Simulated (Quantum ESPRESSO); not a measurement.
## Ni$_{3}$Ge: 7 runs along one coordinate

System: Ni$_{3}$Ge (Pm-3m, 4 atoms in the cell).
Method: Kohn-Sham DFT of a periodic cell, PBEsol, GBRV 1.5 PBEsol, spin-polarised (Quantum ESPRESSO 7.5).

The 7 runs differ only in the geometry, by an even scaling of the cell at fixed fractional positions. The structure derives from a Materials Project entry.

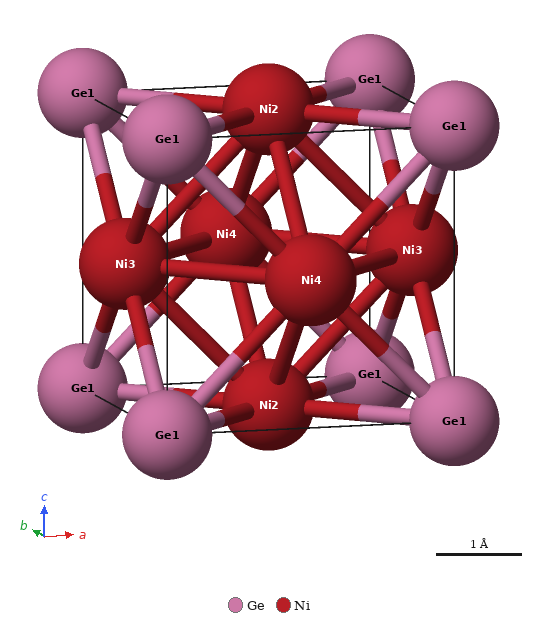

Figure 1. The structure of run 4 (ball-and-stick view of the cell of the calculation, seen slightly off an axis; atoms are numbered from 1 in the order of the input). An atom can appear more than once, as a periodic image.

### Input of run 4
```
&CONTROL
  calculation = 'scf'
  prefix = 'pwscf'
  outdir = './tmp'
  pseudo_dir = './pseudo'
  tstress = .true.
  disk_io = 'nowf'
/
&SYSTEM
  ibrav = 0
  nat = 4
  ntyp = 2
  ecutwfc = 45
  ecutrho = 360
  nbnd = 48
  occupations = 'smearing'
  smearing = 'fd'
  degauss = 0.00367493
  nspin = 2
  starting_magnetization(1) = 0
  starting_magnetization(2) = 0.0556
/
&ELECTRONS
  conv_thr = 8d-10
  electron_maxstep = 120
  mixing_beta = 0.3
/
ATOMIC_SPECIES
Ge    72.6300 ge_pbesol_v1.4.uspp.F.UPF
Ni    58.6934 ni_pbesol_v1.4.uspp.F.UPF
CELL_PARAMETERS angstrom
   3.5303341067    0.0000000000    0.0000000000
   0.0000000000    3.5303341067    0.0000000000
   0.0000000000    0.0000000000    3.5303341067
ATOMIC_POSITIONS crystal
Ge     0.0000000000    0.0000000000    0.0000000000
Ni     0.5000000000    0.5000000000    0.0000000000
Ni     0.0000000000    0.5000000000    0.5000000000
Ni     0.5000000000    0.0000000000    0.5000000000
K_POINTS automatic
8 8 8 0 0 0
```

Command:
```bash
OMP_NUM_THREADS=1 mpirun -n 2 pw.x -nk 2 -in pw.in > pw.out
```

Run 3 differs from it as follows:
```diff
-   3.5303341067    0.0000000000    0.0000000000
-   0.0000000000    3.5303341067    0.0000000000
-   0.0000000000    0.0000000000    3.5303341067
+   3.5066398753    0.0000000000    0.0000000000
+   0.0000000000    3.5066398753    0.0000000000
+   0.0000000000    0.0000000000    3.5066398753
```

### Results, with one run withheld

```tsv
run	volume per atom (Å³)	free energy per atom, from the lowest run given (meV)	pressure (GPa)
1	10.340	26.33	14.19
2	10.560	10.39	8.46
3	10.780	?	?
4	11.000	0.00	−1.19
5	11.220	4.00	−5.19
6	11.440	13.24	−8.78
7	11.660	27.12	−11.96
```

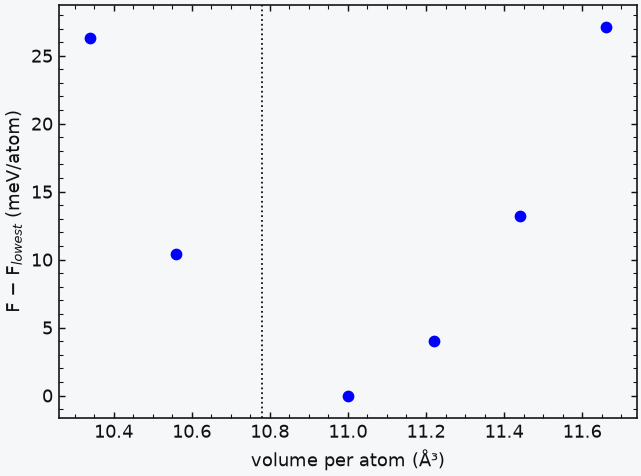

Figure 2. Free energy per atom of the runs given; the dotted line marks run 3.

What should run 3 give?

A cubic polynomial in V^(−2/3) (the Birch–Murnaghan form), fitted to the 6 runs given, misses them by under 0.01 meV per atom. With x = V^(−2/3) − 0.20193 Å⁻², it reads F = 0.1365 − 638.42 x + 4.0643e+05 x² + 8.4679e+05 x³ (meV per atom). At run 3 it gives 1.89 meV per atom, and the run itself gives 1.90. The slope of the fit gives a pressure −dF/dV of 3.69 GPa there, and the run prints 3.36 GPa. The two needn't agree exactly: the fit is approximate, and the printed stress carries an error of its own. The fit has its minimum at 10.957 Å³ per atom, where V d²F/dV² gives 218 GPa: the bulk modulus at this level, since symmetry fixes the shape and the positions.

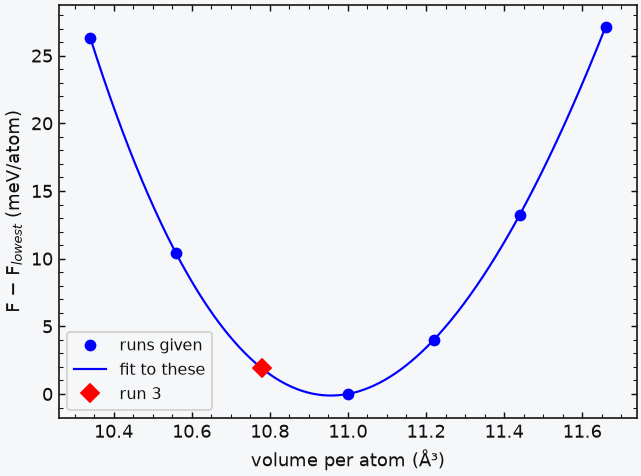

Figure 3. The fit and the withheld run.

### Some lines of the output (run 3)
```
[...]
     total energy              =   -1242.54816582 Ry
     total energy              =   -1242.55202860 Ry
     total energy              =   -1242.55277944 Ry
     total energy              =   -1242.55281230 Ry
     total energy              =   -1242.55281893 Ry
     total energy              =   -1242.55286987 Ry
     total energy              =   -1242.55287039 Ry
     total energy              =   -1242.55287173 Ry
     total energy              =   -1242.55287194 Ry
     the Fermi energy is    18.7493 ev
!    total energy              =   -1242.55287196 Ry
     The total energy is F=E-TS. E is the sum of the following terms:
     Computing stress (Cartesian axis) and pressure
          total   stress  (Ry/bohr**3)                   (kbar)     P=       33.59
```

Run times: 7 timed runs behind this (PBEsol single point; inputs of 4 atoms) took 45 to 50 s of wall time each (median 45 s), on 2 MPI ranks of AMD EPYC 7R43 (Zen 3). The hosts were shared with other jobs.
